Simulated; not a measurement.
Cell and atoms:

```cif
data_structure
_symmetry_space_group_name_H-M 'P 1'
_symmetry_Int_Tables_number 1
_cell_length_a 2.9010
_cell_length_b 3.2453
_cell_length_c 3.3497
_cell_angle_alpha 90.000
_cell_angle_beta 90.000
_cell_angle_gamma 90.000
_cell_volume 31.54
loop_
_atom_site_label
_atom_site_type_symbol
_atom_site_fract_x
_atom_site_fract_y
_atom_site_fract_z
_atom_site_occupancy
W1 W 0.00000 0.00000 0.00000 1
W2 W 0.50000 0.50000 0.50000 1
```

> Work out the structure from the coordinates.

The element is tungsten. Its lattice is body-centred orthorhombic, its space group Immm (No. 71). The cell holds two atoms. W is linked to ten W at 2.75 to 2.90 Å. Some metal-metal contacts may not be counted. The bonds build a three-dimensional framework.

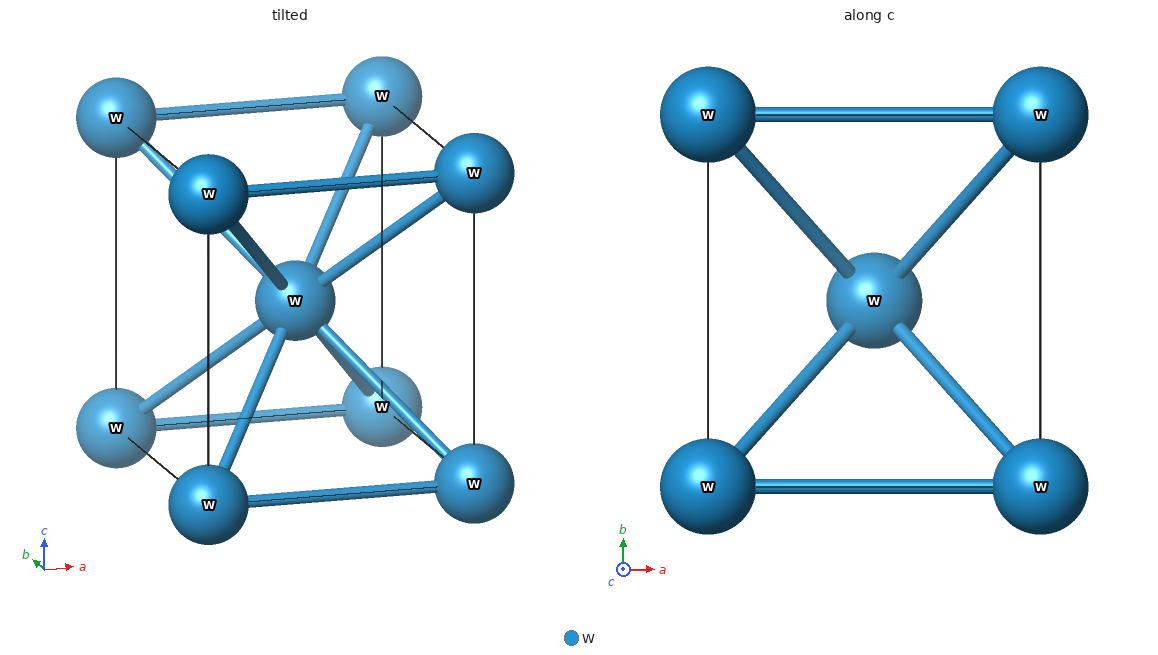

The crystal in a ball-and-stick representation, seen slightly off an axis and along the c axis. Lines trace the edges of the conventional unit cell.

It derives from a structure based on an entry of the Materials Project. It was relaxed with DFT PBE, scalar-relativistic, plane waves, PAW under a constraint or pressure on the cell, so some stress remains.

At this level of theory the cell isn't at rest (compressed, at 10 GPa), so its distances can differ from those at equilibrium, the more so the softer the solid.

The PBE cell relaxation behind this (4 atoms in its input) took 19 s (wall time) on 8 threads of AMD EPYC 7R43 (Zen 3), with a peak memory of 0.97 GiB. Command: `dft run input.yaml --threads 8 --pin off --max-ram 20480MiB --backend cpu --events-out ev --progress --plain --runs-dir out`. The host was shared, so the time is rough. The program was a development build.
